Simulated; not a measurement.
Consider MoS2.

The calculation's input:

```
crystal:
  lattice:
    - [1.5919741743, 0.9191267181, 6.1638830361]
    - [-1.5919741743, 0.9191267181, 6.1638830361]
    - [0.0, -1.8382534361, 6.1638830361]
  atoms:
    - { symbol: Mo, position: [0.0, 0.0, 0.0] }
    - { symbol: S, position: [0.7484, 0.7484, 0.7484] }
    - { symbol: S, position: [0.5849, 0.5849, 0.5849] }
kpoints:
  mp_grid: { grid: [13, 13, 13] }
scf:
  occupations: { method: fermi_dirac, width: 0.05 }
hamiltonian:
  xc: pbesol
  pseudopotentials: { kind: paw }
output:
  forces: true
  stress: true
  eigenvalues: true
  efg: { contact_densities: true }
  write_density: true
  write_potential: true
  elf: true
  volumetric_format: npy
```

Run with:

```sh
dft run input.yaml --threads 1 --pin off --max-ram 6144MiB --backend cpu --events-out ev --progress --plain --runs-dir out
```

Below, planes, directions and counts refer to the conventional cell (a = 3.18 Å, b = 3.18 Å, c = 18.49 Å, α = 90.00°, β = 90.00°, γ = 120.00°).

Space group R3m; not relaxed (largest force 0.7 eV/Å); computed without spin polarisation.

Method: DFT, PBEsol, PAW with the program's default frozen-core files, scalar-relativistic.

> What can the converged valence pseudo-density and electron localisation function tell about the bonding?

Mo–S (2.38 Å): ρ is about 0.64 e/Å³ halfway; the ELF peaks at about 0.85 in the valence shell of S, 0.8 Å from its nucleus, and is about 0.45 at the midpoint.

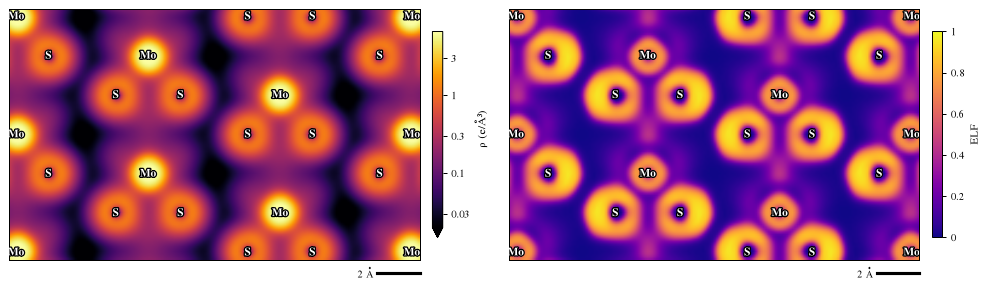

Computed valence pseudo-density and electron localisation function on the (110) plane of the conventional cell, in this order. 

The density is the valence pseudo-density of a PAW calculation; it isn't the true density close to the nuclei.

Run time: the run behind this (3 atoms in its input) took 19 s of wall time on one thread of Intel Xeon Platinum 8488C (Sapphire Rapids), with a peak memory of 0.59 GiB. The host was shared with other jobs. The program was a development build.
